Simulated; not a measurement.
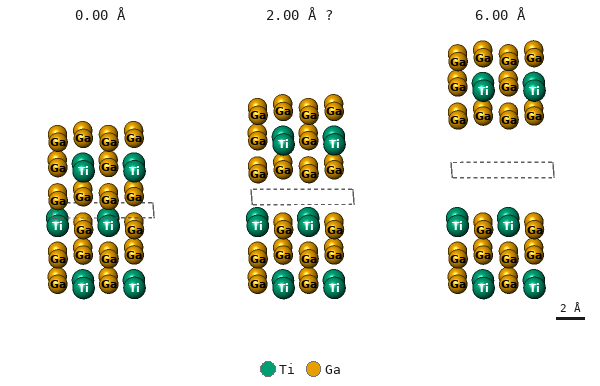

A scan of crystalline TiGa3 (I4/mmm): the crystal is pulled apart rigidly along the normal of the (0 0 1) plane of the conventional cell, at a cut between a plane of Ga/Ti below and one of Ga above, 2.17 Å apart. One cut stands in each cell, which starts 17.4 Å high; nothing is relaxed, and the dashed outline marks the cut. A spheres-only model of the layers on both sides of the cut, seen from the side, nearly along the cut plane.

The calculation used DFT PBEsol, scalar-relativistic, plane waves, PAW. (plane-wave cutoff 420 eV; k-point mesh 12 × 12 × 3; occupations gaussian; smearing width 0.15 eV; no spin polarisation). Energies (free energies at the smearing named) are counted from the relaxed crystal.

```
opening (Å)  ΔE per area (J/m²)
       0.00               0.000
       0.50               0.648
       1.00               1.668
       2.00                   ?
       3.00               3.326
       6.00               3.403
```

**Fill in the missing row.**

A straight line between the two neighbours gives 2.497 J/m². A cubic through the four nearest rows (0.50, 1.00, 3.00, 6.00) gives, with Lagrange weights, (−0.5818)(0.648) + (1.2000)(1.668) + (0.4000)(3.326) + (−0.0182)(3.403) = 2.893 J/m². The calculation gives 2.960 J/m², so the cubic is 0.067 J/m² too low and the straight line 0.463 J/m² too low, as the curve bends downwards here.

The whole profile:

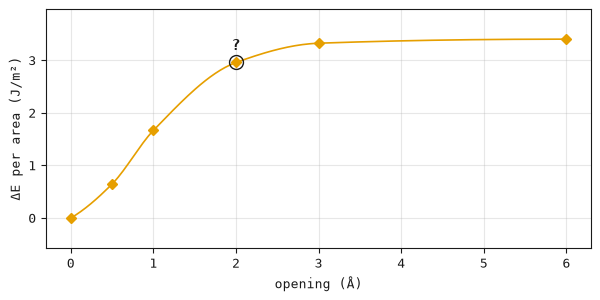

Run times: 6 of the runs behind this (PBEsol single point; inputs of 16 atoms) took 35 s to 2.2 min of wall time each (median 81 s), on 2 threads of AMD EPYC 7B13 (Zen 3). Launch command: `dft run input.yaml --threads 2 --pin off --max-ram 5120MiB --backend cpu --events-out ev --progress --plain --runs-dir out`. The hosts were shared with other jobs. The program was a development build.
